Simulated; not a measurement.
# Ti2Si5: single-point calculation

Ti2Si5 (slab, 14 atoms in the cell), computed with DFT, r2SCAN, plane waves, PAW, no spin polarisation.

The structure derives from a Materials Project entry. Figures and captions count atoms from 1; the log counts them from 0 in places.

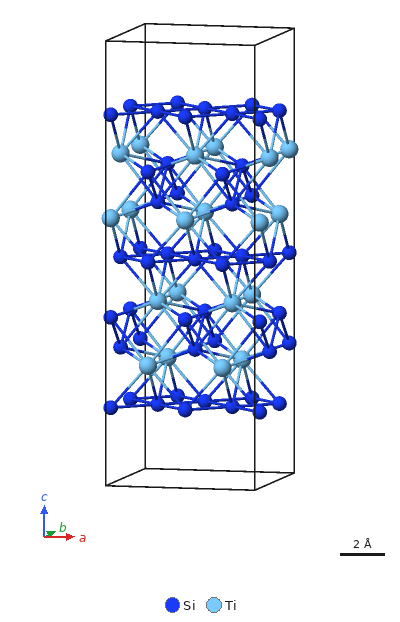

*The input geometry (ball-and-stick view of the 2 × 2 repeat of the cell, with the vacuum cut short, seen slightly off an axis). An atom can appear more than once, as a periodic image.*

Near neighbours in the periodic cell (some may lie outside the picture): Si has 4 Si at 2.51 Å and 2 Ti at 2.66 Å; Ti has 10 Si at 2.58 to 2.81 Å; Si has 2 Si at 2.38 Å and 6 Ti at 2.58 to 2.81 Å; Si has 4 Si at 2.51 Å and 4 Ti at 2.66 Å.

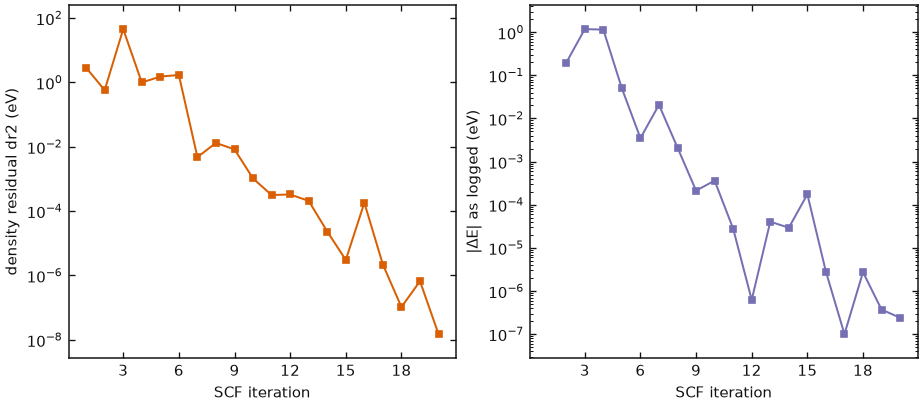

*Convergence of the self-consistent field: density residual dr2 and size of the energy change against the SCF iteration.*

The residual falls unevenly and jumps up by a factor of two or more 4 times on the way down.

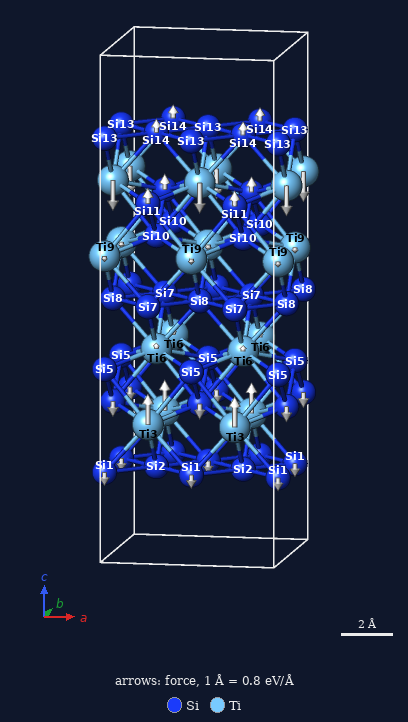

*Forces on the atoms as white arrows (ball-and-stick view of the 2 × 2 repeat of the cell, with the vacuum cut short, seen slightly off an axis; atoms are numbered from 1 in the order of the input); the smallest are left out.*

The largest act on Ti3, Ti12 (1.00 eV/Å); Si4, Si11 (0.52 eV/Å); Si1, Si14 (0.45 eV/Å). The geometry is not a stationary point of this energy.

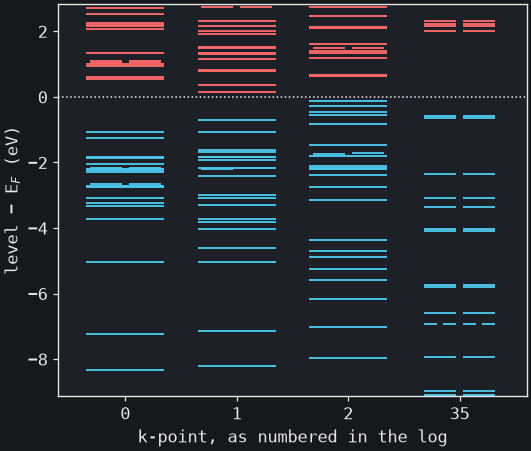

*Kohn–Sham levels near the Fermi level (dotted) at the few k-points that the log prints; levels within 0.02 eV of each other stand side by side.*

The system is metallic on the full mesh.

The input that produced these results follows, with the program's output.

### The input
```yaml
crystal:
  lattice:
    - [3.5284141149, 0.0, 0.0]
    - [0.0, 3.5645615983, 0.0]
    - [0.0, 0.0, 28.5159753577]
  atoms:
    - { symbol: Si, position: [0.0, 0.25, 0.2630104671] }
    - { symbol: Si, position: [0.5, 0.75, 0.2631891051] }
    - { symbol: Ti, position: [0.5, 0.25, 0.3326667108] }
    - { symbol: Si, position: [0.0, 0.75, 0.3539250216] }
    - { symbol: Si, position: [0.0, 0.25, 0.4091747645] }
    - { symbol: Ti, position: [0.5, 0.75, 0.4304330754] }
    - { symbol: Si, position: [0.5, 0.25, 0.499910681] }
    - { symbol: Si, position: [0.0, 0.75, 0.500089319] }
    - { symbol: Ti, position: [0.0, 0.25, 0.5695669246] }
    - { symbol: Si, position: [0.5, 0.75, 0.5908252355] }
    - { symbol: Si, position: [0.5, 0.25, 0.6460749784] }
    - { symbol: Ti, position: [0.0, 0.75, 0.6673332892] }
    - { symbol: Si, position: [0.0, 0.25, 0.7368108949] }
    - { symbol: Si, position: [0.5, 0.75, 0.7369895329] }
basis:
  ecutwfc: 500
kpoints:
  mp_grid: { grid: [10, 10, 1] }
hamiltonian:
  xc: r2scan
scf:
  occupations: { method: tetrahedron }
output:
  forces: true
  eigenvalues: true
  stress: true
efield:
  axis: 3
  dipole_correction: true
  ramp_width: 0.04
```

Run as:
```bash
dft run input.yaml --threads 2 --pin off --max-ram 5120MiB --backend cpu --events-out ev --progress --plain --runs-dir out
```

### Log
```
Warning: output.forces, output.stress, relax.cell or npt_langevin: where a Kohn–Sham band that disperses or a degenerate level is filled in part under the method tetrahedron, the forces or the stress that this run publishes need not agree with its energy (scf.occupations.method in the input reference, under Limitations); prefer a smearing scheme for the forces or the stress
Engine: dft, x86_64-unknown-linux-gnu
Pseudopotentials: kind: paw
Pseudopotential: Si, paw, valence charge 4, recommended cutoff 500 eV (meta_gga), Si.paw
Pseudopotential: Ti, paw, valence charge 12, recommended cutoff 500 eV (meta_gga), Ti.paw
Functional definition: r2SCAN
  parameter k0 = 0.174
  parameter k1 = 0.065
  parameter a1 = 4.9479
  exchange = r2scan_x(k0 = k0, k1 = k1, a1 = a1)
  correlation = r2scan_c
Crystal: 14 atoms, lattice volume = 358.653 Å³
Basis set: ecut = 500 eV, 9179 PW (Γ), exchange–correlation on 108×108×864 points (64 copies of the dense FFT grid, shifted against one another)
Bands: 58, of which v1, the nominal top of the filled ones, is band 44 counted from 1 (43 counted from 0)
Symmetry: 4 space group operations
k-points: 36 of 100
Non-local potential: Si, projectors of the file, l = 0: 2, l = 1: 2, l = 2: 2
Non-local potential: Ti, projectors of the file, l = 0: 3, l = 1: 2, l = 2: 3, l = 3: 1
PAW form: soft (Blöchl's): semilocal exchange-correlation on the pseudo side does not see the compensation charge
PAW frozen core: Si, regenerated for the run's functional (the file was generated under x = pbe(κ = 0.804, μ = 0.2195149727645171), c = pbe(β = 0.06672455060314922))
PAW frozen core: Ti, regenerated for the run's functional (the file was generated under x = pbe(κ = 0.804, μ = 0.2195149727645171), c = pbe(β = 0.06672455060314922))
PAW one-centre angular grid: Si, 302 points (default); XC on 160 Gauss nodes
PAW one-centre angular grid: Ti, 590 points (default); XC on 160 Gauss nodes
Initial density: superposition of atomic densities (neutral atoms: chi_scale 0, normalization atom), corrected by the library's trained network
Initial wavefunctions: pseudopotential atomic-orbital guess
Functional: x = r2scan, c = r2scan; τ floored in thin density (d = 2e-4 eV/Å³)
SCF iter   1: F=—  HF=-16411.455350 eV  |F-HF|=—  |Δ(HF+E_count)|=         —  Δρ=9.98e-3  dr2=2.85e0  dr2_τ=1.11e-1  ethr=1.77e-3  p=0.000 e·Å  D=1.06e-13 V/Å  ΔV_dip=-0.00 eV  dr2_dipole=9.00e-8  V_vac-E_F(+/−)=4.62/4.62 eV  ⟨swp⟩=8.9  Hψ=10919  notcnv=0  defer=53
efield: sawtooth ramp at fractional position 0.9800 (placed from the atoms, in the widest stretch of the axis that holds none; the zero of the levels goes with the place), width 0.0400; the density the first Hamiltonian is built on has a dipole p = 0.000 e·Å; the dipole correction subtracts the counter field D = 1.06e-13 V/Å, which shifts the + side's vacuum level by -0.00 eV against the − side's; the planar-averaged density in the ramp window peaks in size at 1.9e-5 e/Å³
preconditioner: auto → none  [metal: no gap  n_scr=62 (ndim 8)  ℏωp=14.7 eV  f_vac=0.388  sad-step TF]
SCF iter   2: F=—  HF=-16411.651240 eV  |F-HF|=—  |Δ(HF+E_count)|=   1.96e-1  Δρ=4.47e-3  dr2=5.71e-1  dr2_τ=1.00e-2  ethr=1.77e-3  p=0.000 e·Å  D=6.11e-8 V/Å  ΔV_dip=-0.00 eV  dr2_dipole=4.14e-10  V_vac-E_F(+/−)=4.71/4.71 eV  ⟨swp⟩=3.1  Hψ=3644  notcnv=0  defer=212  κ⁻¹=1.0e0(r=1)
SCF iter   3: F=—  HF=-16412.834761 eV  |F-HF|=—  |Δ(HF+E_count)|=    1.18e0  Δρ=1.89e-2  dr2=4.50e1  dr2_τ=4.85e-2  ethr=6.49e-4  p=-0.000 e·Å  D=-5.76e-5 V/Å  ΔV_dip=0.00 eV  dr2_dipole=1.74e-5  V_vac-E_F(+/−)=5.85/5.85 eV  ⟨swp⟩=5.0  Hψ=6277  notcnv=0  defer=244  κ⁻¹=1.5e-2(r=2)
SCF iter   4: F=—  HF=-16411.688515 eV  |F-HF|=—  |Δ(HF+E_count)|=    1.15e0  Δρ=8.24e-3  dr2=9.91e-1  dr2_τ=1.42e-2  ethr=6.49e-4  p=-0.000 e·Å  D=-2.18e-4 V/Å  ΔV_dip=0.01 eV  dr2_dipole=3.04e-3  V_vac-E_F(+/−)=5.35/5.34 eV  ⟨swp⟩=4.6  Hψ=4220  notcnv=0  defer=221  κ⁻¹=5.2e-3(r=3)
SCF iter   5: F=—  HF=-16411.638507 eV  |F-HF|=—  |Δ(HF+E_count)|=   5.00e-2  Δρ=3.32e-3  dr2=1.51e0  dr2_τ=1.44e-3  ethr=6.49e-4  p=0.013 e·Å  D=6.50e-3 V/Å  ΔV_dip=-0.19 eV  dr2_dipole=1.30e0  V_vac-E_F(+/−)=5.05/5.23 eV  ⟨swp⟩=3.1  Hψ=3272  notcnv=0  defer=223  κ⁻¹=3.8e-3(r=4)
SCF iter   6: F=—  HF=-16411.642007 eV  |F-HF|=—  |Δ(HF+E_count)|=   3.50e-3  Δρ=3.44e-3  dr2=1.69e0  dr2_τ=1.57e-3  ethr=6.49e-4  p=-0.014 e·Å  D=-7.20e-3 V/Å  ΔV_dip=0.21 eV  dr2_dipole=1.46e0  V_vac-E_F(+/−)=5.24/5.04 eV  ⟨swp⟩=2.2  Hψ=2460  notcnv=0  defer=219  κ⁻¹=1.5e-4(r=5)
SCF iter   7: F=—  HF=-16411.621322 eV  |F-HF|=—  |Δ(HF+E_count)|=   2.07e-2  Δρ=8.46e-4  dr2=4.75e-3  dr2_τ=1.03e-4  ethr=6.49e-4  p=0.000 e·Å  D=1.13e-4 V/Å  ΔV_dip=-0.00 eV  dr2_dipole=2.80e-4  V_vac-E_F(+/−)=5.22/5.22 eV  ⟨swp⟩=1.9  Hψ=2040  notcnv=0  defer=219  κ⁻¹=2.9e-5(r=6)
SCF iter   8: F=—  HF=-16411.623437 eV  |F-HF|=—  |Δ(HF+E_count)|=   2.11e-3  Δρ=9.04e-4  dr2=1.31e-2  dr2_τ=1.73e-4  ethr=5.40e-6  p=-0.002 e·Å  D=-1.12e-3 V/Å  ΔV_dip=0.03 eV  dr2_dipole=2.17e-4  V_vac-E_F(+/−)=5.28/5.25 eV  ⟨swp⟩=4.2  Hψ=4131  notcnv=0  defer=218  κ⁻¹=2.7e-5(r=7)
SCF iter   9: F=—  HF=-16411.623225 eV  |F-HF|=—  |Δ(HF+E_count)|=   2.12e-4  Δρ=7.17e-4  dr2=8.23e-3  dr2_τ=1.05e-4  ethr=5.40e-6  p=0.002 e·Å  D=9.83e-4 V/Å  ΔV_dip=-0.03 eV  dr2_dipole=1.08e-3  V_vac-E_F(+/−)=5.26/5.29 eV  ⟨swp⟩=3.4  Hψ=3040  notcnv=0  defer=218  κ⁻¹=1.7e-5(r=8)
SCF iter  10: F=—  HF=-16411.622863 eV  |F-HF|=—  |Δ(HF+E_count)|=   3.62e-4  Δρ=2.80e-4  dr2=1.03e-3  dr2_τ=1.58e-5  ethr=5.40e-6  p=0.000 e·Å  D=7.52e-5 V/Å  ΔV_dip=-0.00 eV  dr2_dipole=1.78e-5  V_vac-E_F(+/−)=5.28/5.29 eV  ⟨swp⟩=2.6  Hψ=2642  notcnv=0  defer=218  κ⁻¹=8.3e-7(r=8)
SCF iter  11: F=—  HF=-16411.622835 eV  |F-HF|=—  |Δ(HF+E_count)|=   2.78e-5  Δρ=1.67e-4  dr2=3.14e-4  dr2_τ=5.06e-6  ethr=1.17e-6  p=-0.000 e·Å  D=-2.10e-4 V/Å  ΔV_dip=0.01 eV  dr2_dipole=3.55e-5  V_vac-E_F(+/−)=5.28/5.27 eV  ⟨swp⟩=3.5  Hψ=3331  notcnv=0  defer=218  κ⁻¹=3.5e-6(r=8)
SCF iter  12: F=—  HF=-16411.622835 eV  |F-HF|=—  |Δ(HF+E_count)|=   6.20e-7  Δρ=1.52e-4  dr2=3.28e-4  dr2_τ=4.28e-6  ethr=3.57e-7  p=0.000 e·Å  D=1.77e-4 V/Å  ΔV_dip=-0.01 eV  dr2_dipole=3.67e-6  V_vac-E_F(+/−)=5.27/5.28 eV  ⟨swp⟩=3.1  Hψ=3134  notcnv=0  defer=218  κ⁻¹=4.4e-6(r=8)
SCF iter  13: F=—  HF=-16411.622795 eV  |F-HF|=—  |Δ(HF+E_count)|=   4.04e-5  Δρ=5.33e-5  dr2=2.07e-4  dr2_τ=5.25e-7  ethr=3.57e-7  p=-0.000 e·Å  D=-1.21e-5 V/Å  ΔV_dip=0.00 eV  dr2_dipole=3.17e-10  V_vac-E_F(+/−)=5.28/5.28 eV  ⟨swp⟩=2.8  Hψ=2712  notcnv=0  defer=218  κ⁻¹=2.5e-6(r=8)
SCF iter  14: F=—  HF=-16411.622824 eV  |F-HF|=—  |Δ(HF+E_count)|=   2.93e-5  Δρ=2.90e-5  dr2=2.31e-5  dr2_τ=1.78e-7  ethr=2.35e-7  p=0.000 e·Å  D=3.35e-7 V/Å  ΔV_dip=-0.00 eV  dr2_dipole=6.43e-7  V_vac-E_F(+/−)=5.28/5.28 eV  ⟨swp⟩=2.0  Hψ=2279  notcnv=0  defer=218  κ⁻¹=1.3e-6(r=8)
SCF iter  15: F=—  HF=-16411.622651 eV  |F-HF|=—  |Δ(HF+E_count)|=   1.74e-4  Δρ=1.67e-5  dr2=3.03e-6  dr2_τ=5.59e-8  ethr=2.62e-8  p=-0.000 e·Å  D=-4.92e-6 V/Å  ΔV_dip=0.00 eV  dr2_dipole=6.06e-7  V_vac-E_F(+/−)=5.28/5.28 eV  ⟨swp⟩=2.2  Hψ=2757  notcnv=0  defer=218  κ⁻¹=3.8e-5(r=8)
SCF iter  16: F=—  HF=-16411.622653 eV  |F-HF|=—  |Δ(HF+E_count)|=   2.80e-6  Δρ=3.07e-5  dr2=1.81e-4  dr2_τ=1.37e-7  ethr=3.44e-9  p=0.000 e·Å  D=6.19e-5 V/Å  ΔV_dip=-0.00 eV  dr2_dipole=1.60e-4  V_vac-E_F(+/−)=5.28/5.28 eV  ⟨swp⟩=3.4  Hψ=2954  notcnv=0  defer=218  κ⁻¹=9.3e-5(r=8)
SCF iter  17: F=—  HF=-16411.622653 eV  |F-HF|=—  |Δ(HF+E_count)|=   9.99e-8  Δρ=7.47e-6  dr2=2.17e-6  dr2_τ=9.83e-9  ethr=3.44e-9  p=-0.000 e·Å  D=-4.83e-6 V/Å  ΔV_dip=0.00 eV  dr2_dipole=1.01e-6  V_vac-E_F(+/−)=5.28/5.28 eV  ⟨swp⟩=3.0  Hψ=2584  notcnv=0  defer=218  κ⁻¹=2.1e-5(r=8)
SCF iter  18: F=—  HF=-16411.622650 eV  |F-HF|=—  |Δ(HF+E_count)|=   2.73e-6  Δρ=3.04e-6  dr2=1.04e-7  dr2_τ=1.30e-9  ethr=2.47e-9  p=-0.000 e·Å  D=-2.99e-6 V/Å  ΔV_dip=0.00 eV  dr2_dipole=6.16e-8  V_vac-E_F(+/−)=5.28/5.28 eV  ⟨swp⟩=2.1  Hψ=2191  notcnv=0  defer=218  κ⁻¹=4.0e-5(r=8)
SCF iter  19: F=—  HF=-16411.622651 eV  |F-HF|=—  |Δ(HF+E_count)|=   3.70e-7  Δρ=4.97e-6  dr2=6.62e-7  dr2_τ=4.39e-9  ethr=1.14e-10  p=0.000 e·Å  D=9.74e-6 V/Å  ΔV_dip=-0.00 eV  dr2_dipole=8.50e-8  V_vac-E_F(+/−)=5.28/5.28 eV  ⟨swp⟩=13.1  Hψ=9699  notcnv=0  κ⁻¹=1.0e-4(r=8)
SCF iter  20: F=-16411.622651 eV  HF=-16411.622651 eV  |F-HF|=1.28e-8  |Δ(HF+E_count)|=   2.39e-7  Δρ=1.07e-6  dr2=1.50e-8  dr2_τ=1.46e-10  ethr=1.14e-10  p=-0.000 e·Å  D=-8.47e-7 V/Å  ΔV_dip=0.00 eV  dr2_dipole=3.33e-9  V_vac-E_F(+/−)=5.28/5.28 eV  ⟨swp⟩=3.3  Hψ=7650  notcnv=0
SCF 1 converged in 20 iterations: F = -16411.622651 eV  dr2 = 1.50e-8
  greatest PAW one-centre occupation: 1.001 electrons in one spin orbital (limit 2), on the Ti atom at site 2 (counted from 0), in its partial waves of l = 1
SCF converged after 20 iterations
Stability not checked: this state was not tested for a lower state beside it, because cold or Methfessel-Paxton smearing, or corrected tetrahedra, fill the levels in a way that the test cannot read (fill_not_monotonic; see scf.lower_state_search)
Free energy (F): -16411.622651 eV
Harris-Foulkes:  -16411.622651 eV  (|F-HF|=1.28e-8)
Internal energy: -16411.622537 eV  (E = F + TS)
E sigma→0 (E₀):  -16411.622651 eV
Entropy (-TS):   -0.000114 eV (-0.008 meV/atom)
Fermi energy:    4.556529 eV
Dipole field:    D = 0.000057 V/Å  (p = 0.000113 e·Å, saw-weighted, corrected)
Work function:   Φ+ = 5.2784 eV   Φ− = 5.2800 eV
Levels:          The Fermi level and band energies are counted from a zero that moves with the ramp; work functions are not
--- Per-component energies (eV) ---
  E_band       = -1171.976446
  E_kinetic    = 1517.506080
  E_local      = -66332.335412  (includes V_loc(G=0)·N_el)
  E_nonlocal   = 275.632743
  E_hartree    = 32552.456208
  E_xc         = -898.372406
  E_vxc        = -1048.264108  (∫ρ·V_xc dr)
  E_paw        = -9422.395270  (= ΣΔE_a)
  E_vpaw       = -747.429524  (= ΣTr[D̂ρ^β])
  E_aug_tail   = 0.000449  (compensation charges beyond the density's cutoff)
  E_vtau       = 57.987932  (kinetic-family band-sum trace: ∫τ·v_τ [+ j·A + Jᵃ·Aᵃ] dr)
  E_efield     = 0.000000  (sawtooth field / dipole correction)
  E_vefield    = 0.000000  (∫n·V_field dr)
  E_ewald      = 25897.663229
  E_core_change = -1.778158  (= ΣΔE_core)
  E_smearing   = -0.000114  (= −TS)
  E_closure    = -0.000000  (closes the sum)
  Σ components = -16411.622651   (vs F -16411.622651, Δ=0.00e0)
--- Forces (eV/Å), atoms counted from 1 ---
  atom   1  Si     0.00000000    -0.00000000    -0.45148289
  atom   2  Si     0.00000000     0.00000000    -0.19773960
  atom   3  Ti    -0.00000000    -0.00000000     1.00329371
  atom   4  Si     0.00000000    -0.00000000    -0.51890510
  atom   5  Si     0.00000000     0.00000000    -0.01181102
  atom   6  Ti    -0.00000000     0.00000000     0.20112594
  atom   7  Si     0.00000000     0.00000000    -0.02241316
  atom   8  Si    -0.00000000     0.00000000     0.02244085
  atom   9  Ti     0.00000000    -0.00000000    -0.20112997
  atom  10  Si    -0.00000000     0.00000000     0.01180111
  atom  11  Si    -0.00000000     0.00000000     0.51889807
  atom  12  Ti     0.00000000    -0.00000000    -1.00330205
  atom  13  Si    -0.00000000     0.00000000     0.19774054
  atom  14  Si    -0.00000000    -0.00000000     0.45148174
  max |Σ_I F_I| component: 1.84e-6 eV/Å
--- Stress (GPa, compression-positive) ---
       -1.097099       0.000000      -0.000000
        0.000000      -1.359048       0.000000
       -0.000000       0.000000       1.243690
  P = ⅓ Tr σ = -0.4042 GPa (-4.042 kbar)
--- Band table (eV; the first three rows and the last of 36) ---
  k-point 0: bands = ["-54.6008", "-54.6006", "-54.5099", "-54.5099", "-29.8829", "-29.8772", "-29.8548", "-29.8542", "-29.8396", "-29.8390", "-29.7656", "-29.7644", "-29.7532", "-29.7531", "-29.7277", "-29.7277", "-9.0429", "-8.3701", "-7.9966", "-7.1316", "-6.7264", "-3.7659", "-2.6690", "-0.4658", "0.8445", "1.2415", "1.3218", "1.4794", "1.8056", "1.8432", "1.8896", "1.8993", "2.2543", "2.3278", "2.3602", "2.3868", "2.3872", "2.5128", "2.6958", "2.7287", "3.2903", "3.4885", "5.1150", "5.1706", "5.5109", "5.5689", "5.6040", "5.6224", "5.6495", "5.6585", "5.8968", "6.6284", "6.7181", "6.7592", "6.8026", "7.0887", "7.2658", "7.4386"]
  k-point 1: bands = ["-54.6004", "-54.6002", "-54.5096", "-54.5096", "-29.8814", "-29.8765", "-29.8613", "-29.8612", "-29.8389", "-29.8384", "-29.7656", "-29.7647", "-29.7526", "-29.7526", "-29.7334", "-29.7333", "-8.9185", "-8.2451", "-7.8769", "-7.0164", "-6.6179", "-3.6606", "-2.5849", "-0.4669", "-0.0588", "0.5280", "0.7400", "0.8179", "1.2451", "1.4799", "1.5624", "2.1498", "2.3673", "2.3796", "2.3992", "2.6460", "2.7127", "2.7336", "2.8875", "2.9373", "3.4760", "3.8557", "4.7138", "4.9046", "5.3530", "5.3894", "5.7076", "5.8603", "5.8997", "6.0425", "6.0738", "6.4877", "6.5726", "6.7301", "6.8849", "7.2852", "7.3039", "7.6346"]
  k-point 2: bands = ["-54.5993", "-54.5992", "-54.5087", "-54.5087", "-29.8837", "-29.8829", "-29.8742", "-29.8689", "-29.8372", "-29.8367", "-29.7666", "-29.7664", "-29.7512", "-29.7512", "-29.7475", "-29.7472", "-8.5484", "-7.8736", "-7.5199", "-6.6727", "-6.2935", "-3.4040", "-2.4551", "-1.6064", "-1.0386", "-0.7082", "-0.3356", "-0.1598", "0.2044", "1.4081", "1.7936", "2.1824", "2.3526", "2.4015", "2.4359", "2.7551", "2.8212", "2.8321", "3.0857", "3.7425", "4.0107", "4.1106", "4.2883", "4.4381", "5.1888", "5.2210", "5.7555", "5.8877", "5.9716", "6.0348", "6.0504", "6.1652", "6.6682", "6.6933", "7.0343", "7.3069", "7.6517", "7.7131"]
  k-point 35: bands = ["-54.5922", "-54.5922", "-54.5020", "-54.5020", "-29.9152", "-29.9152", "-29.9052", "-29.9052", "-29.8570", "-29.8570", "-29.8200", "-29.8200", "-29.7717", "-29.7717", "-29.7610", "-29.7610", "-4.5325", "-4.5325", "-4.4227", "-4.4227", "-3.3772", "-3.3772", "-2.3850", "-2.3850", "-2.3719", "-2.3719", "-2.0271", "-2.0271", "-1.2389", "-1.2389", "-1.1828", "-1.1828", "0.4724", "0.4725", "0.5267", "0.5267", "1.1837", "1.1837", "1.4857", "1.4857", "2.2044", "2.2044", "3.9088", "3.9088", "3.9730", "3.9730", "6.5692", "6.5693", "6.7130", "6.7130", "6.7666", "6.7666", "6.8603", "6.8603", "7.4103", "7.4103", "7.5021", "7.5021"]
```

### Results in brief

- outcome: converged
- electrons treated: 88
- free energy: −16411.6227 eV
- Fermi energy: 4.557 eV
- gap on the k-point mesh: none (metallic)
- largest force (length of the vector): 1.003 eV/Å
- hardware: 2 threads of Intel Xeon (Sapphire Rapids), 192 GiB of memory available, shared host
- wall time: 2.2 min (CPU time 4.2 min)
- peak memory: 1.5 GiB

### Remarks

Settings noted for this run: scf.occupations.width removed; scf.occupations.method set to tetrahedron (from gaussian). The program warns: forces and stress from tetrahedron occupations may miss the slope of the energy.
